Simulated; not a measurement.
# Energy of Yb along an even scaling of the cell

System: Yb (Fm-3m, 1 atom in the cell).
Method: Kohn-Sham DFT of a periodic cell, PBE, built-in PAW, spin-polarised.

The 5 runs differ only in the geometry, by an even scaling of the cell at fixed fractional positions. The structure derives from an entry of the Crystallography Open Database.

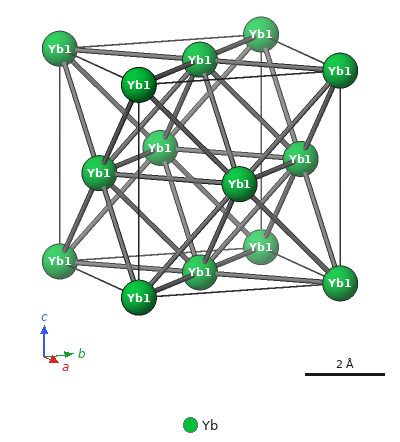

Figure 1. The structure of run 3 (ball-and-stick view of the cell 4 times as large as that of the calculation, set on its symmetry axes, seen slightly off an axis; atoms are numbered from 1 in the order of the input).

**Input of run 3**
```yaml
crystal:
  lattice:
    - [0.0, 2.7612667546, 2.7612667546]
    - [2.7612667546, 0.0, 2.7612667546]
    - [2.7612667546, 2.7612667546, 0.0]
  atoms:
    - { symbol: Yb, position: [0.0, 0.0, 0.0], spin: 1.0 }
hamiltonian:
  xc: pbe
  pseudopotentials: { kind: paw }
magnetization:
  spin_polarized: true
kpoints:
  mp_grid: { grid: [8, 8, 8] }
scf:
  occupations: { method: fermi_dirac, width: 0.05 }
output:
  forces: true
  stress: true
  eigenvalues: true
```

Command:
```bash
dft run input.yaml --threads 1 --pin off --max-ram 2560MiB --backend cpu --events-out ev --progress --plain --runs-dir out
```

Run 2 differs from it as follows:
```diff
-    - [0.0, 2.7612667546, 2.7612667546]
-    - [2.7612667546, 0.0, 2.7612667546]
-    - [2.7612667546, 2.7612667546, 0.0]
+    - [0.0, 2.7246893782, 2.7246893782]
+    - [2.7246893782, 0.0, 2.7246893782]
+    - [2.7246893782, 2.7246893782, 0.0]
```

**Results, with one run withheld**

| run | volume per atom (Å³) | free energy per atom, from the lowest run given (meV) | pressure (GPa) |
| --- | --- | --- | --- |
| 1 | 39.630 | 0.00 | −1.67 |
| 2 | 40.456 | ? | ? |
| 3 | 42.107 | 31.31 | −2.34 |
| 4 | 42.933 | 43.84 | −2.52 |
| 5 | 43.758 | 57.23 | −2.68 |

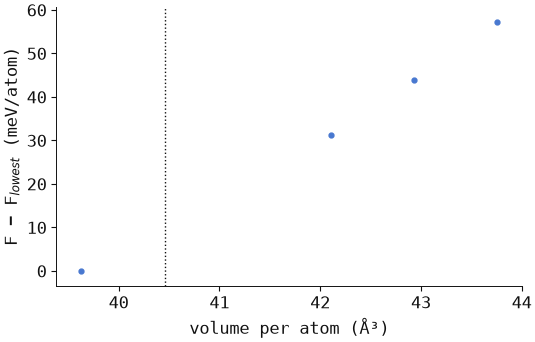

Figure 2. Free energy per atom of the runs given; the dotted line marks run 2.

What should run 2 give?

A quadratic polynomial in V^(−2/3) (the Birch–Murnaghan form), fitted to the 4 runs given, misses them by at most 0.01 meV per atom. With x = V^(−2/3) − 0.08269 Å⁻², it reads F = 30.553 − 11095 x + 5.8314e+05 x² (meV per atom). At run 2 it gives 9.26 meV per atom, and the run itself gives 9.25. The slope of the fit gives a pressure −dF/dV of −1.92 GPa there, and the run prints −1.92 GPa. The fit has no minimum inside this range.

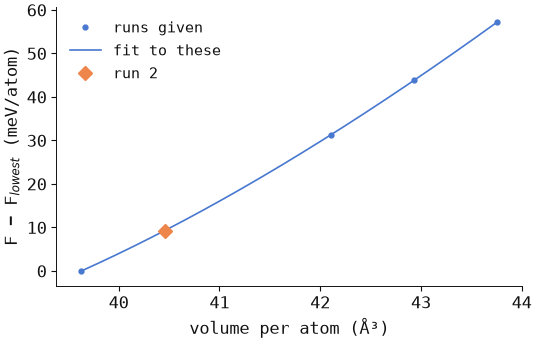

Figure 3. The fit and the withheld run.

**Output, shortened to warnings, some set-up lines, iterations and results (run 2)**
```
Warning: where an SCF of this run starts from atoms to list the orders of its open shells, Yb (site 0, from 0) starts with 0.44 μB on its 4f shell and 0.44 μB on its 5d shell, in the place of the 1.00 μB that the deck gives it: its open shells can hold no more by Hund's first rule. To start from spheres of the given moment, type scf.initial_density.shell_occupations: []
WARN: the starting moments were not kept: the SCF closed with an absolute magnetisation of 8.0e-6 μB, where they sum to 1 μB in size (1 site). That is at most 0.1 of that sum. Measured as dr2_m measures the in/out step, that magnetisation stands 7.9e-12 eV from none, at or under the dr2_threshold of 1.0e-7 eV: it is no larger than a step whose dr2_m would equal this threshold. The system may hold …
Basis set: ecut = 420 eV, 749 PW (Γ), exchange–correlation on 54×54×54 points (8 copies of the dense FFT grid, shifted against one another)
Symmetry: 48 space group operations
k-points: 29 of 512
Initial density: superposition of atomic densities (chi_scale 0.1, normalization cell)
[...]
SCF iter   1: F=—  HF=-13794.848562 eV  |F-HF|=—  |Δ(HF+E_count)|=         —  Δρ=2.68e-2 (↑2.68e-2 ↓2.30e-2)  dr2=4.89e-2  dr2_m=2.24e-1  M=0.312 μB ∫|m|=0.312 μB  β_m=0.30  …
SCF iter   2: F=—  HF=-13794.863568 eV  |F-HF|=—  |Δ(HF+E_count)|=   1.50e-2  Δρ=2.11e-2 (↑2.06e-2 ↓2.11e-2)  dr2=2.88e-2  dr2_m=1.56e-1  M=0.243 μB ∫|m|=0.243 μB  β_m=0.47  …
SCF iter   3: F=—  HF=-13795.024818 eV  |F-HF|=—  |Δ(HF+E_count)|=   1.61e-1  Δρ=1.00e-2 (↑1.00e-2 ↓2.78e-3)  dr2=2.20e-2  dr2_m=1.33e-2  M=0.048 μB ∫|m|=0.077 μB  β_m=0.46  …
SCF iter   4: F=—  HF=-13794.978780 eV  |F-HF|=—  |Δ(HF+E_count)|=   4.60e-2  Δρ=9.30e-3 (↑9.30e-3 ↓1.64e-3)  dr2=2.56e-2  dr2_m=9.98e-3  M=0.006 μB ∫|m|=0.050 μB  β_m=0.73  …
SCF iter   5: F=—  HF=-13794.982008 eV  |F-HF|=—  |Δ(HF+E_count)|=   3.23e-3  Δρ=4.07e-3 (↑2.40e-3 ↓4.07e-3)  dr2=1.58e-2  dr2_m=3.48e-4  M=0.021 μB ∫|m|=0.042 μB  β_m=0.87  …
[... 5 lines ...]
SCF iter  11: F=—  HF=-13795.002960 eV  |F-HF|=—  |Δ(HF+E_count)|=   7.00e-7  Δρ=9.24e-6 (↑2.43e-6 ↓9.24e-6)  dr2=4.34e-8  dr2_m=6.29e-9  M=0.000 μB ∫|m|=0.000 μB  β_m=0.99  …
SCF iter  12: F=—  HF=-13795.002960 eV  |F-HF|=—  |Δ(HF+E_count)|=   1.38e-7  Δρ=3.54e-6 (↑1.25e-6 ↓3.54e-6)  dr2=4.25e-9  dr2_m=1.84e-9  M=0.000 μB ∫|m|=0.000 μB  β_m=0.99  …
SCF iter  13: F=-13795.002960 eV  HF=-13795.002960 eV  |F-HF|=1.49e-8  |Δ(HF+E_count)|=   1.88e-8  Δρ=3.30e-6 (↑3.30e-6 ↓2.55e-6)  dr2=1.17e-8  dr2_m=7.47e-11  M=0.000 μB …
SCF iter  14: F=-13795.002960 eV  HF=-13795.002960 eV  |F-HF|=4.62e-9  |Δ(HF+E_count)|=  3.51e-10  Δρ=1.63e-6 (↑1.60e-6 ↓1.63e-6)  dr2=3.68e-9  dr2_m=3.07e-12  M=0.000 μB …
SCF 1 converged in 14 iterations: F = -13795.002960 eV  dr2 = 3.68e-9
WARN: the starting moments were not kept: the SCF closed with an absolute magnetisation of 8.0e-6 μB, where they sum to 1 μB in size (1 site). That is at most 0.1 of that sum. Measured as dr2_m measures the in/out step, that magnetisation stands 7.9e-12 eV from none, at or under the dr2_threshold …
SCF converged after 14 iterations
Magnetization: 0.0000 μB (12.0000 up, 12.0000 down)
Absolute magnetization: 0.0000 μB (∫|ρ↑−ρ↓|, with the PAW one-centre terms)
Spin contamination: 0.0000 ħ² per cell (⟨S²⟩ above its minimum at these occupations)
Per-site moments (μB) at R_I (Å): [(9.658642571539482e-7, 1.5894832271605464)]
Free energy (F): -13795.002960 eV
Harris-Foulkes:  -13795.002960 eV  (|F-HF|=4.62e-9)
Internal energy: -13794.990722 eV  (E = F + TS)
E sigma→0 (E₀):  -13794.996841 eV
Entropy (-TS):   -0.012238 eV (-12.238 meV/atom)
Fermi energy:    9.284189 eV
--- Per-component energies (eV) ---
  E_band       = -33.797322
  E_kinetic    = 350.955439
  E_local      = -6535.558355  (includes V_loc(G=0)·N_el)
  E_nonlocal   = 554.524992
  E_hartree    = 2842.149714
  E_xc         = -161.581854
  E_vxc        = -201.041923  (∫ρ·V_xc dr)
  E_paw        = -7356.299102  (= ΣΔE_a)
  E_vpaw       = 113.016603  (= ΣTr[D̂ρ^β])
[...]
```

Warnings of the run: starting moments were lost or changed.

Time and hardware: 5 timed runs behind this (PBE single point) took 3.6 to 4.2 s of wall time each (median 3.8 s), on one thread of Intel Xeon at 2.3 GHz. The hosts were shared, so the times are rough. The program was a development build.
